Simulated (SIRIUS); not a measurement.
## A series of single points on HfO₂

System: HfO₂ (Fm-3m, 3 atoms in the cell).
Method: Kohn-Sham DFT of a periodic cell, PBEsol, dojo-sr-pbesol-0.4.1-standard, no spin polarisation (SIRIUS 7.12.0).

The 7 runs differ only in the geometry, by an even scaling of the cell at fixed fractional positions. The structure derives from an entry of the Crystallography Open Database.

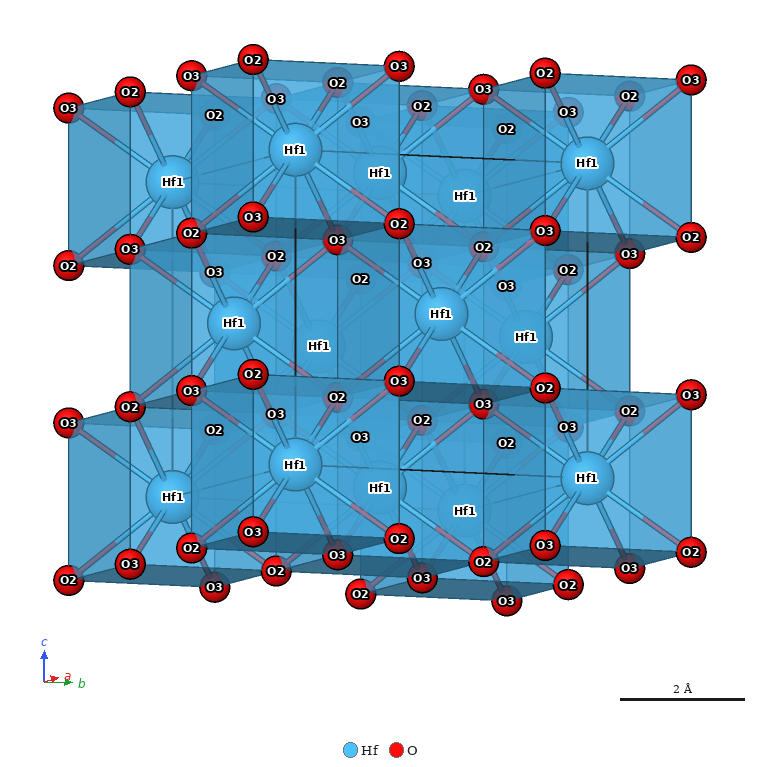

Figure 1. The structure of run 4 (polyhedral view of the cell 4 times as large as that of the calculation, set on its symmetry axes, seen at an oblique angle; polyhedra are completed across the faces of the cell; atoms are numbered from 1 in the order of the input). An atom can appear more than once, as a periodic image.

## Input of run 4
```
{
  "control": {
    "processing_unit": "cpu",
    "verbosity": 2,
    "num_bands_to_print": 20,
    "print_forces": true,
    "print_stress": true
  },
  "parameters": {
    "electronic_structure_method": "pseudopotential",
    "xc_functionals": ["XC_GGA_X_PBE_SOL", "XC_GGA_C_PBE_SOL"],
    "gk_cutoff": 9.2,
    "pw_cutoff": 18.4,
    "ngridk": [9, 9, 9],
    "shiftk": [0, 0, 0],
    "smearing": "fermi_dirac",
    "smearing_width": 0.0018374661,
    "num_bands": 20,
    "num_mag_dims": 0,
    "num_dft_iter": 100,
    "energy_tol": 1e-08,
    "density_tol": 1e-06
  },
  "iterative_solver": {
    "type": "davidson",
    "min_tolerance": 1e-10
  },
  "mixer": {
    "type": "anderson",
    "beta": 0.7,
    "max_history": 8
  },
  "settings": {
    "tol_ne": 1e-10,
    "pseudo_grid_cutoff": 6.5
  },
  "unit_cell": {
    "lattice_vectors": [
      [0.0, 0.707106781187, 0.707106781187],
      [0.707106781187, 0.0, 0.707106781187],
      [0.707106781187, 0.707106781187, 0.0]
    ],
    "lattice_vectors_scale": 6.8348581746,
    "atom_coordinate_units": "lattice",
    "atom_types": ["Hf", "O"],
    "atom_files": {
      "O": "O.json",
      "Hf": "Hf.json"
    },
    "atoms": {
      "Hf": [
        [0.0, 0.0, 0.0]
      ],
      "O": [
        [0.75, 0.75, 0.75],
        [0.25, 0.25, 0.25]
      ]
    }
  }
}
```

Command:
```bash
upf_to_json O.upf
upf_to_json Hf.upf
OMP_NUM_THREADS=1 sirius.scf --input=sirius.json --output=out.json --task=0
```

Lattice vectors (Å) and fractional positions of run 4:
```
   0.000000    2.557500    2.557500
   2.557500    0.000000    2.557500
   2.557500    2.557500    0.000000
Hf  0.000000  0.000000  0.000000
O   0.750000  0.750000  0.750000
O   0.250000  0.250000  0.250000
```

Run 5 has the same physical settings and fractional positions; its lattice vectors (Å) are:
```
   0.000000    2.574438    2.574438
   2.574438    0.000000    2.574438
   2.574438    2.574438    0.000000
```

## Results, with one run withheld

| run | volume per atom (Å³) | free energy per atom, from the lowest run given (meV) | pressure (GPa) | gap on the mesh (eV) |
| --- | --- | --- | --- | --- |
| 1 | 10.483 | 0.00 | 1.82 | 3.92 |
| 2 | 10.706 | 1.35 | −3.74 | 3.86 |
| 3 | 10.929 | 10.03 | −8.71 | 3.81 |
| 4 | 11.152 | 25.26 | −13.16 | 3.75 |
| 5 | 11.375 | ? | ? | ? |
| 6 | 11.598 | 72.72 | −20.72 | 3.64 |
| 7 | 11.821 | 103.76 | −23.90 | 3.59 |

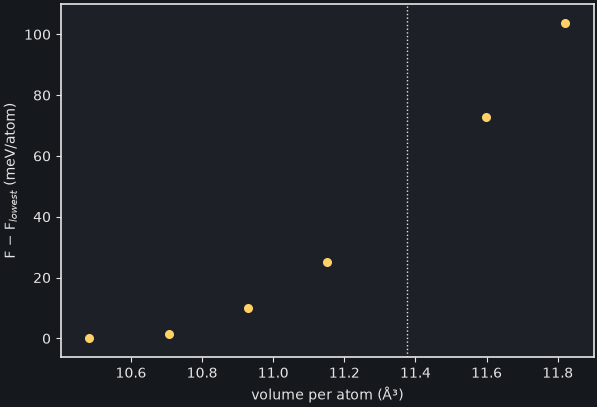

Figure 2. Free energy per atom of the runs given; the dotted line marks run 5.

Estimate the energy of run 5 from the others.

A cubic polynomial in V^(−2/3) (the Birch–Murnaghan form), fitted to the 6 runs given, misses them by under 0.01 meV per atom. With x = V^(−2/3) − 0.20098 Å⁻², it reads F = 21.062 − 6261.8 x + 4.5413e+05 x² + 3.3188e+05 x³ (meV per atom). At run 5 it gives 46.37 meV per atom, and the run itself gives 46.36. The slope of the fit gives a pressure −dF/dV of −17.12 GPa there, and the run prints −17.15 GPa. The fit has its minimum at 10.555 Å³ per atom, where V d²F/dV² gives 269 GPa: the bulk modulus at this level, since symmetry fixes the shape and the positions. The gap on the mesh goes, without turning, from 3.92 eV in run 1 to 3.59 eV in run 7; run 5 has 3.70 eV. These are gaps of this functional on this mesh, which can miss the band edges; they aren't the measured gap.

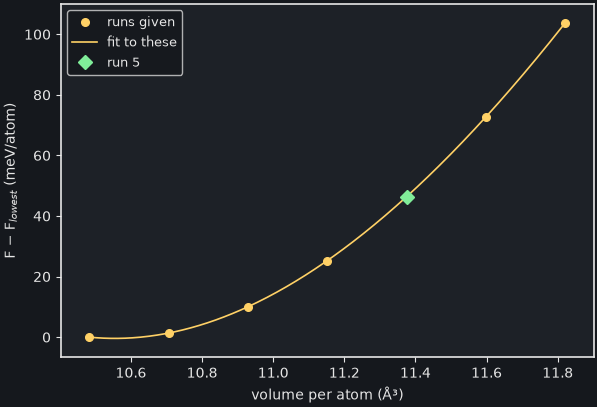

Figure 3. The fit and the withheld run.

## Some lines of the output (run 5)
```
[...]
[find] band gap (eV)                  :       3.69560461
[find] Efermi                         :       0.49504327
[find] band gap (eV)                  :       3.69561888
[find] Efermi                         :       0.49504250
[find] band gap (eV)                  :       3.69560872
[find] Efermi                         :       0.49504231
[find] band gap (eV)                  :       3.69559845
[find] Efermi                         :       0.49504222
[find] band gap (eV)                  :       3.69557308
[find] Efermi                         :       0.49504245
[find] band gap (eV)                  :       3.69557031
[find] Efermi                         :       0.49504244
[find] band gap (eV)                  :       3.69558337
[find] Efermi                         :       0.49504227
```

Notes: Spin–orbit coupling is left out, which matters for Hf.

Time and hardware: 7 timed runs behind this (PBEsol single point; inputs of 3 atoms) took 23 to 31 s of wall time each (median 28 s), on one thread of AMD EPYC 9R45 (Zen 5). The hosts were shared with other jobs, which can slow a run.
